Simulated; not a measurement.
# MnSb (P6_3/mmc): a series of runs

Aim: see how the results for MnSb move with the level of theory and the settings. Levels: BLYP, PBE. Tasks: relaxation of cell and atoms, single point.

Program: an electronic-structure code. These are calculated values, not measurements. Logs are shortened: lines on timing, memory, paths and dates and some standing lists are left out, and cuts for length are marked.

**1. The crystal as given**

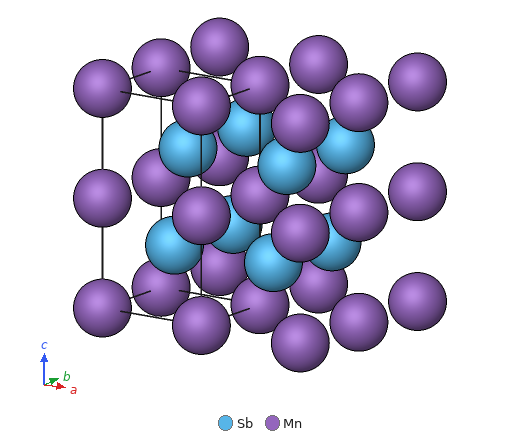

The structure, seen slightly off an axis (antimony blue, manganese purple).

**2. Relaxation of cell and atoms, BLYP, collinear spin, ferromagnetic start**

Input file input.yaml:

```yaml
crystal:
  lattice:
    - [4.15, 0.0, 0.0]
    - [-2.075, 3.5940054257, 0.0]
    - [0.0, 0.0, 5.78]
  atoms:
    - { symbol: Sb, position: [0.6666666667, 0.3333333333, 0.75] }
    - { symbol: Sb, position: [0.3333333333, 0.6666666667, 0.25] }
    - { symbol: Mn, position: [0.0, 0.0, 0.5], spin: 4.0 }
    - { symbol: Mn, position: [0.0, 0.0, 0.0], spin: 4.0 }
hamiltonian:
  xc: blyp
  pseudopotentials: { kind: paw }
magnetization:
  spin_polarized: true
kpoints:
  mp_grid: { grid: [7, 7, 5] }
scf:
  occupations: { method: fermi_dirac, width: 0.05 }
output:
  forces: true
  stress: true
relax:
  f_tol: 0.01
  max_steps: 40
  cell: { stress_tol: 0.05 }
```

Potentials or basis: built-in PAW.

Started as:

```
$ dft run input.yaml --threads 2 --pin off --max-ram 5632MiB --backend cpu --events-out ev --progress --plain --runs-dir out
```

Output:

```text
Warning: RAYON_NUM_THREADS=2 ignored (pool sized by the plan → 2); use --threads N
Engine: dft, x86_64-unknown-linux-gnu
Pseudopotentials: kind: paw
Pseudopotential: Sb, paw, valence charge 15, recommended cutoff 420 eV (normal), Sb.paw
Pseudopotential: Mn, paw, valence charge 15, recommended cutoff 420 eV (normal), Mn.paw
Functional definition: BLYP
  parameter beta = 0.0042
  parameter a = 0.04918
  parameter b = 0.132
  parameter c = 0.2533
  parameter d = 0.349
  exchange = b88_x(beta = beta)
  correlation = lyp_c(a = a, b = b, c = c, d = d)
Crystal: 4 atoms, lattice volume = 86.209 Å³
Basis set: ecut = 420 eV, 1657 PW (Γ), exchange–correlation on 60×60×80 points (8 copies of the dense FFT grid, shifted against one another)
Bands: 41, of which v1, the nominal top of the filled ones, is band 30 counted from 1 (29 counted from 0)
Symmetry: 24 space group operations
Space group: P63/mmc (ITA 194), of the structure as read, at distance tolerance 4.4e-5 Å
Magnetic group: BNS 194.263 (UNI 1493), of the structure as read, at distance tolerance 4.4e-5 Å
k-points: 24 of 245
Non-local potential: Sb, projectors of the file, l = 0: 2, l = 1: 2, l = 2: 2, l = 3: 2
Non-local potential: Mn, projectors of the file, l = 0: 3, l = 1: 2, l = 2: 3, l = 3: 1
PAW form: soft (Blöchl's): semilocal exchange-correlation on the pseudo side does not see the compensation charge
PAW frozen core: Sb, regenerated for the run's functional, and the local potential with it (the file was generated under x = pbe(κ = 0.804, μ = 0.2195149727645171), c = pbe(β = 0.06672455060314922))
PAW frozen core: Mn, regenerated for the run's functional, and the local potential with it (the file was generated under x = pbe(κ = 0.804, μ = 0.2195149727645171), c = pbe(β = 0.06672455060314922))
PAW one-centre angular grid: Sb, 590 points (default); XC on 64 Gauss nodes
PAW one-centre angular grid: Mn, 590 points (default); XC on 64 Gauss nodes
Initial density: superposition of atomic densities (chi_scale 0.1, normalization cell)
Starting moments: Σ|m| = 8 μB on 2 of 4 sites
Initial wavefunctions: pseudopotential atomic-orbital guess
Functional: x = b88, c = lyp
iter 1 solved again at ethr=1.04e-3 eV; its pass at ethr=3.10e-3 eV (dr2=6.23e-1 eV) is discarded
SCF iter   1: F=—  HF=-20813.033033 eV  |F-HF|=—  |Δ(HF+E_count)|=         —  Δρ=1.70e-2 (↑1.29e-2 ↓1.70e-2)  dr2=6.31e-1  dr2_m=6.69e-2  M=7.174 μB ∫|m|=7.886 μB  β_m=0.30  ethr=1.04e-3  ⟨swp⟩=1.4  Hψ=10251  notcnv=0
Mixer restart at iter 1: flushing history
preconditioner: auto → Kerker (q_TF=auto, 2.568 Å⁻¹)  [metal: Δε(μ)=0.046 eV  Ē_g=7.410 eV  σ=0.050 eV  W_gap=0.22  n_scr=22 (ndim 8)  ℏωp=19.6 eV  f_vac=0.000  D(μ)=2.16/eV (n_scr^D=20)]
spin=Collinear: Kerker preconditioning applied to the charge; magnetization (m = ρ↑ − ρ↓) channel mixes plain (no charge-response kernel on spin).
SCF iter   2: F=—  HF=-20813.654467 eV  |F-HF|=—  |Δ(HF+E_count)|=   6.21e-1  Δρ=1.54e-2 (↑9.12e-3 ↓1.54e-2)  dr2=5.49e-1  dr2_m=4.50e-2  M=7.061 μB ∫|m|=7.817 μB  β_m=0.59  ethr=1.04e-3  ⟨swp⟩=2.0  Hψ=2471  notcnv=0  defer=1
SCF iter   3: F=—  HF=-20814.612083 eV  |F-HF|=—  |Δ(HF+E_count)|=   9.58e-1  Δρ=9.34e-3 (↑7.84e-3 ↓9.34e-3)  dr2=1.60e-1  dr2_m=4.37e-2  M=6.679 μB ∫|m|=7.527 μB  β_m=0.82  ethr=9.14e-4  ⟨swp⟩=3.4  Hψ=3865  notcnv=0  defer=39
SCF iter   4: F=—  HF=-20814.593136 eV  |F-HF|=—  |Δ(HF+E_count)|=         —  Δρ=3.76e-3 (↑1.41e-3 ↓3.76e-3)  dr2=2.86e-2  dr2_m=2.58e-3  M=6.552 μB ∫|m|=7.358 μB  β_m=0.82  ethr=2.67e-4  ⟨swp⟩=2.5  Hψ=3284  notcnv=0  defer=130
Mixer restart at iter 4: flushing history
SCF iter   5: F=—  HF=-20814.590187 eV  |F-HF|=—  |Δ(HF+E_count)|=   2.95e-3  Δρ=4.77e-3 (↑4.77e-3 ↓1.33e-3)  dr2=1.96e-2  dr2_m=2.98e-3  M=6.539 μB ∫|m|=7.328 μB  β_m=0.75  ethr=4.77e-5  ⟨swp⟩=2.0  Hψ=3712  notcnv=0  defer=130
SCF iter   6: F=—  HF=-20814.587234 eV  |F-HF|=—  |Δ(HF+E_count)|=   2.95e-3  Δρ=9.17e-4 (↑9.17e-4 ↓6.33e-4)  dr2=3.64e-3  dr2_m=6.33e-5  M=6.558 μB ∫|m|=7.352 μB  β_m=0.74  ethr=3.27e-5  ⟨swp⟩=2.0  Hψ=3790  notcnv=0  defer=127
SCF iter   7: F=—  HF=-20814.587139 eV  |F-HF|=—  |Δ(HF+E_count)|=   9.46e-5  Δρ=5.52e-4 (↑5.52e-4 ↓3.73e-4)  dr2=1.07e-3  dr2_m=4.56e-5  M=6.564 μB ∫|m|=7.356 μB  β_m=0.87  ethr=6.07e-6  ⟨swp⟩=1.0  Hψ=2112  notcnv=0  defer=127
SCF iter   8: F=—  HF=-20814.587267 eV  |F-HF|=—  |Δ(HF+E_count)|=   1.28e-4  Δρ=1.03e-4 (↑1.00e-4 ↓1.03e-4)  dr2=5.43e-5  dr2_m=9.75e-8  M=6.568 μB ∫|m|=7.360 μB  β_m=0.84  ethr=1.79e-6  ⟨swp⟩=2.0  Hψ=2311  notcnv=0  defer=127
SCF iter   9: F=—  HF=-20814.587278 eV  |F-HF|=—  |Δ(HF+E_count)|=   1.11e-5  Δρ=6.51e-5 (↑2.93e-5 ↓6.51e-5)  dr2=5.66e-6  dr2_m=9.86e-7  M=6.569 μB ∫|m|=7.361 μB  β_m=0.92  ethr=9.04e-8  ⟨swp⟩=2.4  Hψ=2802  notcnv=0  defer=127
SCF iter  10: F=—  HF=-20814.587285 eV  |F-HF|=—  |Δ(HF+E_count)|=   6.26e-6  Δρ=3.20e-5 (↑2.23e-5 ↓3.20e-5)  dr2=2.98e-6  dr2_m=2.74e-8  M=6.568 μB ∫|m|=7.360 μB  β_m=0.96  ethr=9.43e-9  ⟨swp⟩=2.0  Hψ=2509  notcnv=0  defer=127
SCF iter  11: F=—  HF=-20814.587285 eV  |F-HF|=—  |Δ(HF+E_count)|=  7.86e-10  Δρ=1.08e-5 (↑7.43e-6 ↓1.08e-5)  dr2=2.68e-7  dr2_m=3.55e-9  M=6.568 μB ∫|m|=7.360 μB  β_m=0.98  ethr=4.96e-9  ⟨swp⟩=2.0  Hψ=2460  notcnv=0  defer=127
[... 37 lines left out ...]
Initial wavefunctions: pseudopotential atomic-orbital guess (no wavefunctions were taken with the density)
iter 1 solved again at ethr=1.60e-7 eV; its pass at ethr=3.10e-3 eV (dr2=9.57e-5 eV) is discarded
SCF iter   1: F=—  HF=-20814.595488 eV  |F-HF|=—  |Δ(HF+E_count)|=         —  Δρ=2.11e-5 (↑1.40e-5 ↓2.11e-5)  dr2=3.28e-7  dr2_m=7.33e-8  M=6.684 μB ∫|m|=7.501 μB  β_m=0.65  ethr=1.60e-7  ⟨swp⟩=3.1  Hψ=13357  notcnv=0
preconditioner: auto → none  [metal: Δε(μ)=0.033 eV  Ē_g=7.241 eV  σ=0.050 eV  W_gap=0.16  n_scr=8 (ndim 8)  ℏωp=19.4 eV  f_vac=0.012  D(μ)=2.46/eV (n_scr^D=22)]
SCF iter   2: F=—  HF=-20814.595490 eV  |F-HF|=—  |Δ(HF+E_count)|=   2.03e-6  Δρ=1.81e-5 (↑1.81e-5 ↓5.87e-6)  dr2=2.41e-7  dr2_m=7.99e-8  M=6.684 μB ∫|m|=7.501 μB  β_m=0.44  ethr=5.47e-10  ⟨swp⟩=2.1  Hψ=3417  notcnv=0
SCF iter   3: F=—  HF=-20814.595490 eV  |F-HF|=—  |Δ(HF+E_count)|=   3.97e-8  Δρ=6.02e-6 (↑4.55e-6 ↓6.02e-6)  dr2=2.07e-8  dr2_m=6.55e-9  M=6.684 μB ∫|m|=7.501 μB  β_m=0.47  ethr=4.02e-10  ⟨swp⟩=2.0  Hψ=3384  notcnv=0
SCF iter   4: F=—  HF=-20814.595490 eV  |F-HF|=—  |Δ(HF+E_count)|=   4.36e-8  Δρ=1.87e-6 (↑1.30e-6 ↓1.87e-6)  dr2=1.45e-9  dr2_m=9.58e-10  M=6.684 μB ∫|m|=7.501 μB  β_m=0.68  ethr=3.44e-11  ⟨swp⟩=1.9  Hψ=2818  notcnv=0
SCF iter   5: F=—  HF=-20814.595490 eV  |F-HF|=—  |Δ(HF+E_count)|=   2.61e-8  Δρ=1.18e-6 (↑8.95e-7 ↓1.18e-6)  dr2=1.09e-9  dr2_m=7.10e-10  M=6.684 μB ∫|m|=7.501 μB  β_m=0.84  ethr=2.41e-12  ⟨swp⟩=2.1  Hψ=3397  notcnv=0
SCF iter   6: F=—  HF=-20814.595490 eV  |F-HF|=—  |Δ(HF+E_count)|=   1.18e-8  Δρ=9.17e-7 (↑9.17e-7 ↓4.10e-7)  dr2=3.79e-10  dr2_m=2.48e-10  M=6.683 μB ∫|m|=7.501 μB  β_m=0.82  ethr=1.81e-12  ⟨swp⟩=2.9  Hψ=3759  notcnv=0
SCF iter   7: F=—  HF=-20814.595490 eV  |F-HF|=—  |Δ(HF+E_count)|=  1.89e-10  Δρ=3.51e-7 (↑3.51e-7 ↓2.07e-7)  dr2=2.40e-10  dr2_m=5.13e-12  M=6.683 μB ∫|m|=7.501 μB  β_m=0.81  ethr=1.00e-12  ⟨swp⟩=2.0  Hψ=3081  notcnv=0
SCF iter   8: F=—  HF=-20814.595490 eV  |F-HF|=—  |Δ(HF+E_count)|=  1.82e-10  Δρ=3.88e-8 (↑3.88e-8 ↓1.98e-8)  dr2=2.35e-12  dr2_m=1.44e-13  M=6.683 μB ∫|m|=7.501 μB  β_m=0.79  ethr=1.00e-12  ⟨swp⟩=2.0  Hψ=2401  notcnv=0
SCF iter   9: F=-20814.595490 eV  HF=-20814.595490 eV  |F-HF|=0.00e0  |Δ(HF+E_count)|=    0.00e0  Δρ=4.56e-9 (↑3.49e-9 ↓4.56e-9)  dr2=3.00e-14  dr2_m=2.74e-15  M=6.683 μB ∫|m|=7.501 μB  ethr=1.00e-12  ⟨swp⟩=3.0  Hψ=6023  notcnv=0
SCF 4 converged in 9 iterations: F = -20814.595490 eV  dr2 = 3.00e-14
relax step   4: F+E_penalty+E_count = -20814.59549023 eV  Δ(F+E_penalty+E_count) = -4.811e-4 eV  max|allowed force component| = 2.776e-17 eV/Å  Δτ_max = 0.0000 Å  P = -0.017 GPa  Ω = 88.100 Å³  stress off target by 1.84e-2 GPa  SCF on the basis re-selected at this cell (its energy is not comparable with the rows above)  (9 SCF iters)
basis re-selected at this cell: Δ(F+E_penalty+E_count) = -4.811e-4 eV, ΔP = +0.001 GPa vs the last step (what re-selecting the basis moved, of the pressure what is left beyond the Pulay correction that the steps carried, after the strain that the cell walked since its last selection, with what the two solves' SCF thresholds leave and, on support functions, any second-order correction that the steps lacked; it is no measure of the basis error at this ecutwfc). This SCF's stress stands 1.84e-2 GPa from its target on what of the cell is left free (relax.cell.stress_tol is 5.00e-2 GPa) and its largest allowed force component is 2.78e-17 eV/Å (relax.f_tol is 1.00e-2 eV/Å): within both
SCF converged after 9 iterations
Magnetization: 6.6835 μB (33.3417 up, 26.6583 down)
Absolute magnetization: 7.5069 μB (∫|ρ↑−ρ↓|, with the PAW one-centre terms)
Spin contamination: 0.3172 ħ² per cell (⟨S²⟩ above its minimum at these occupations)
Per-site moments (μB) at R_I (Å): [(-0.12015290263814624, 1.1635514308774326), (-0.1201529026381466, 1.1635514308774328), (3.4195811473140685, 1.1635514308774328), (3.4195811473140663, 1.1635514308774326)]
Free energy (F): -20814.595490 eV
Harris-Foulkes:  -20814.595490 eV  (|F-HF|=0.00e0)
Internal energy: -20814.575371 eV  (E = F + TS)
E sigma→0 (E₀):  -20814.585431 eV
Entropy (-TS):   -0.020119 eV (-5.030 meV/atom)
Fermi energy:    12.148964 eV
--- Per-component energies (eV) ---
  E_band       = -826.860925
  E_kinetic    = 1023.246306
  E_local      = -7495.921220  (includes V_loc(G=0)·N_el)
  E_nonlocal   = 1212.740030
  E_hartree    = 3249.321876
  E_xc         = -494.726631
  E_vxc        = -469.878289  (∫ρ·V_xc dr)
  E_paw        = -11816.319198  (= ΣΔE_a)
  E_vpaw       = -1595.691498  (= ΣTr[D̂ρ^β])
  E_aug_tail   = -0.000023  (compensation charges beyond the density's cutoff)
  E_ewald      = -6492.798643
  E_core_change = -0.117869  (= ΣΔE_core)
  E_smearing   = -0.020119  (= −TS)
  E_closure    = -0.000000  (closes the sum)
  Σ components = -20814.595490   (vs F -20814.595490, Δ=0.00e0)
--- Forces (eV/Å), atoms counted from 1 ---
  atom   1  Sb    -0.00000000    -0.00000000     0.00000000
  atom   2  Sb     0.00000000     0.00000000    -0.00000000
  atom   3  Mn     0.00000000     0.00000000     0.00000000
  atom   4  Mn     0.00000000     0.00000000     0.00000000
  max |Σ_I F_I| component: 2.10e-30 eV/Å
--- Stress (GPa, compression-positive) ---
       -0.018372      -0.000000       0.000000
       -0.000000      -0.018372      -0.000000
        0.000000      -0.000000      -0.013686
  P = ⅓ Tr σ = -0.0168 GPa (-0.168 kbar)
--- Relaxed structure (3 steps of the walk, 3 accepted, 1 SCFs on fresh bases) ---
  F+E_penalty+E_count = -20814.59549023 eV   max|allowed force component| = 2.776e-17 eV/Å   (the final SCF, on the basis selected at the relaxed cell)
  cell:  # Å, volume = 88.1005 Å³
    - [4.197412776057965, 0.0, 0.0]
    - [-2.0987063880289827, 3.6350660942355613, 0.0]
    - [0.0, 0.0, 5.774099288314342]
  atoms:
    - { symbol: Sb, position: [0.6666666666666667, 0.3333333333333332, 0.7499999999999999] }
    - { symbol: Sb, position: [0.3333333333333332, 0.6666666666666665, 0.24999999999999997] }
    - { symbol: Mn, position: [3.3508064901828256e-35, 6.000659561850691e-35, 0.49999999999999994] }
    - { symbol: Mn, position: [1.3531625242597692e-35, -1.0884917344752413e-35, 1.7810027442216336e-35] }
```

Run time: 7.5 s. Hardware: 2 threads of AMD EPYC 9R45 (Zen 5), shared host; peak memory 0.56 GiB.

What came out:

```
Free energy                : -20814.5955 eV
Relaxed volume             : 22.03 Å³/atom
Relaxed cell               : a = 4.197 Å, b = 4.197 Å, c = 5.774 Å, α = 90.00°, β = 90.00°, γ = 120.00°
Space group after relaxing : P6_3/mmc (No. 194)
Energy gained by relaxing  : 2.1 meV/atom
Ionic steps                : 4
Pressure after relaxing    : 0.0 GPa
Net moment                 : 6.68 μB per cell
Absolute moment            : 7.51 μB per cell
Site moments               : Sb -0.12; Mn +3.42 μB
```

The path:
```csv
step,energy change (eV),largest force (eV/Å),volume (Å³)
1,0.0000,0.0000,86.21
2,-0.0069,0.0000,88.69
3,-0.0077,0.0000,88.10
4,-0.0082,0.0000,88.10
```

Final structure:
```
Sb Mn
1.0
     4.19741    0.00000    0.00000
    -2.09871    3.63507    0.00000
     0.00000    0.00000    5.77410
Sb Mn
2 2
Cartesian
  2.0987 1.2117 4.3306
  0.0000 2.4234 1.4435
  0.0000 0.0000 2.8870
  0.0000 0.0000 0.0000
```

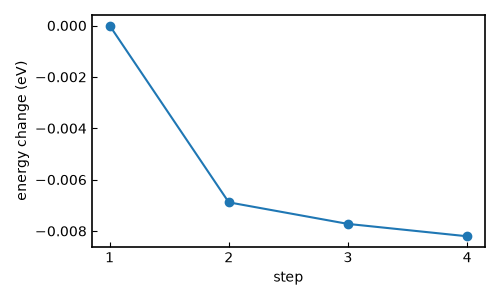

Energy along the run.

Caveat: the plane-wave basis is chosen anew once the cell has moved, so the energies of steps on either side of that aren't comparable; only a ferromagnetic start was run, and an antiferromagnetic order may lie lower in energy. Zero-point motion and thermal expansion aren't in these numbers.

**3. Single point, PBE, collinear spin, ferromagnetic start**

Edit input.yaml of step 2 so:

```diff
@@ -11,3 +11,3 @@
 hamiltonian:
-  xc: blyp
+  xc: pbe
   pseudopotentials: { kind: paw }
@@ -18,3 +18,3 @@
 scf:
-  occupations: { method: fermi_dirac, width: 0.05 }
+  occupations: { method: gaussian, width: 0.012 }
 output:
@@ -22,5 +22,2 @@
   stress: true
-relax:
-  f_tol: 0.01
-  max_steps: 40
-  cell: { stress_tol: 0.05 }
+  eigenvalues: true
```

Potentials or basis: built-in PAW.

Started as:

```
$ dft run input.yaml --threads 2 --pin off --max-ram 5632MiB --backend cpu --events-out ev --progress --plain --runs-dir out
```

Output:

```text
Warning: RAYON_NUM_THREADS=2 ignored (pool sized by the plan → 2); use --threads N
[... 2 set-up lines as earlier in the session ...]
[... 81 lines left out ...]
  k-point 0 ↑: bands = ["-69.0111", "-69.0042", "-37.8533", "-37.8533", "-37.8457", "-37.8457", "-37.6304", "-37.5502", "-16.7902", "-16.7902", "-16.7684", "-16.7677", "-16.7677", "-16.7666", "-16.7595", "-16.7595", "-16.7584", "-16.7584", "0.5239", "3.5024", "6.4605", "8.2025", "8.2025", "8.8353", "9.1453", "9.1453", "9.4516", "9.4516", "10.1905", "10.1905", "11.5443", "12.5392", "12.5392", "14.3211", "14.3211", "14.6708", "15.0624", "16.3274", "17.7055", "17.7055", "19.2659"]
  k-point 1 ↑: bands = ["-69.0105", "-69.0049", "-37.8526", "-37.8526", "-37.8464", "-37.8464", "-37.6228", "-37.5579", "-16.7885", "-16.7885", "-16.7710", "-16.7710", "-16.7682", "-16.7668", "-16.7583", "-16.7583", "-16.7580", "-16.7580", "0.6920", "2.9219", "7.2256", "8.3042", "8.3042", "8.9297", "9.2101", "9.2101", "9.3267", "9.3267", "9.9921", "9.9921", "11.3690", "12.8560", "12.8560", "13.6155", "14.2588", "14.2588", "15.3753", "16.8517", "17.5399", "17.5399", "18.5608"]
  k-point 2 ↑: bands = ["-69.0087", "-69.0066", "-37.8507", "-37.8507", "-37.8483", "-37.8483", "-37.6028", "-37.5780", "-16.7838", "-16.7838", "-16.7774", "-16.7774", "-16.7677", "-16.7672", "-16.7574", "-16.7574", "-16.7573", "-16.7573", "1.1869", "1.9714", "8.5249", "8.5897", "8.5897", "8.9852", "8.9852", "9.0603", "9.3916", "9.3916", "9.6617", "9.6617", "11.2075", "12.0261", "13.4856", "13.4856", "14.0075", "14.0075", "16.1662", "16.9669", "17.4016", "17.4016", "17.7207"]
  k-point 23 ↓: bands = ["-65.3557", "-65.3533", "-34.2123", "-34.2119", "-34.2094", "-34.2090", "-34.1340", "-34.1049", "-16.8113", "-16.8108", "-16.8096", "-16.8013", "-16.7904", "-16.7898", "-16.7855", "-16.7850", "-16.7835", "-16.7822", "2.7422", "2.9147", "7.4322", "7.5503", "8.2023", "8.7694", "10.6953", "10.7697", "12.3086", "12.6174", "12.8433", "12.8703", "13.0756", "13.0839", "13.4929", "13.6072", "15.4064", "15.9609", "18.0101", "18.1476", "18.9709", "19.1051", "19.9614"]
```

Run time: 2.7 s. Hardware: 2 threads of AMD EPYC 9R45 (Zen 5), shared host; peak memory 0.53 GiB.

Results:

* Free energy: -20766.6327 eV
* Pressure: -3.3 GPa
* Band gap on the k mesh: none (metal or under the smearing width)
* Net moment: 6.69 μB per cell
* Absolute moment: 7.57 μB per cell
* Site moments: Sb -0.13; Mn +3.43 μB

Caveat: only a ferromagnetic start was run, and an antiferromagnetic order may lie lower in energy. The run has no spin-orbit coupling, so splittings on Sb are missing.
